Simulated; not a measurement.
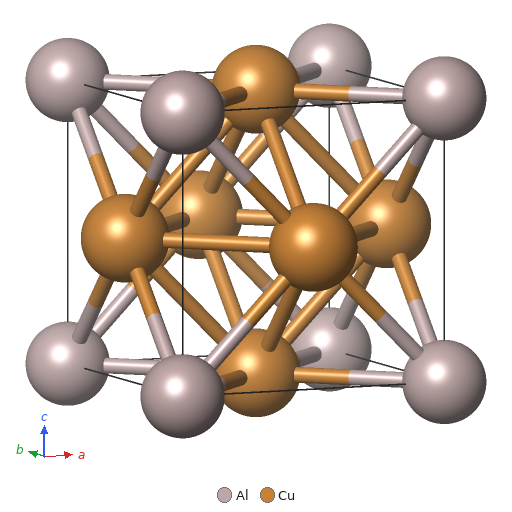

System: AlCu₃, space group Pm-3m (No. 221). The picture shows the cell.

Structure:
```xyz
4
Lattice="3.6319 0.0000 0.0000 0.0000 3.6319 0.0000 0.0000 0.0000 3.6319" Properties=species:S:1:pos:R:3 pbc="T T T"
Al    0.0000    0.0000    0.0000
Cu    1.8159    1.8159    0.0000
Cu    1.8159    0.0000    1.8159
Cu    0.0000    1.8159    1.8159
```

Displacement pattern for amplitude 1 (x, y, z for each atom, in the order of the cell):
| atom | x | y | z |
| --- | --- | --- | --- |
| Al1 | 0.00 | 0.00 | 0.00 |
| Cu2 | 0.71 | 0.71 | 0.00 |
| Cu3 | −0.71 | 0.00 | 0.00 |
| Cu4 | 0.00 | −0.71 | 0.00 |

Computed with an electronic-structure code: a normal mode of the cell frozen into a crystal at growing amplitude, by plane-wave density functional theory with PAW datasets, free energies less that of the undisturbed cell; scalar-relativistic. Level: PBEsol, no spin polarisation.

| setting | value |
| --- | --- |
| wave cutoff | 420 eV |
| k mesh | 14×14×14 |
| occupations | Gaussian |
| smearing width | 0.15 eV |
| k shift | (0, 0, 0) (mesh steps) |
| start | relaxed |

The points at mode amplitude −0.15, −0.05, 0.1 and 0.2 follow from computed ones by symmetry.

Describe the result: the energy change and force along the mode against mode amplitude. The mode amplitude takes the values −0.200, −0.150, −0.100, −0.050, 0.000, 0.025, 0.050, 0.075, 0.100, 0.125, 0.150, 0.175, 0.200 Å.

The energy rises on both sides of the starting structure, which is therefore the lowest of these points. The energy change is 261.8 meV/cell at mode amplitude −0.200 Å and 261.8 meV/cell at 0.200 Å; the lowest computed point is at mode amplitude 0.000 Å (0.0 meV/cell), in a single well. The force along the mode falls from 2.70 eV/Å at mode amplitude −0.200 Å to −2.70 eV/Å at 0.200 Å, and changes sign near 0.000 Å. The harmonic force constant k (E = k x²/2 near the start) is 12.7 eV/Å². The phonon wavenumber is 165 cm⁻¹.

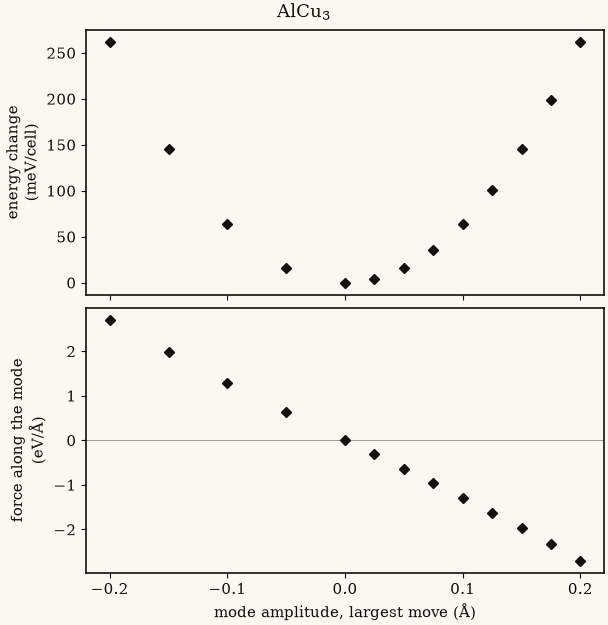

Cost: 9 of the runs behind this (PBEsol single point; inputs of 4 atoms) needed 9.6 to 24 s of wall time each (median 19 s), on 1 to 2 threads of Intel Xeon 6975P-C (Granite Rapids) or Intel Xeon Platinum 8259CL (Skylake/Cascade Lake). Launch command of the longest: `dft run input.yaml --threads 2 --pin off --max-ram 5120MiB --backend cpu --events-out ev --progress --plain --runs-dir out`. The hosts were shared with other jobs. The program was a development build.
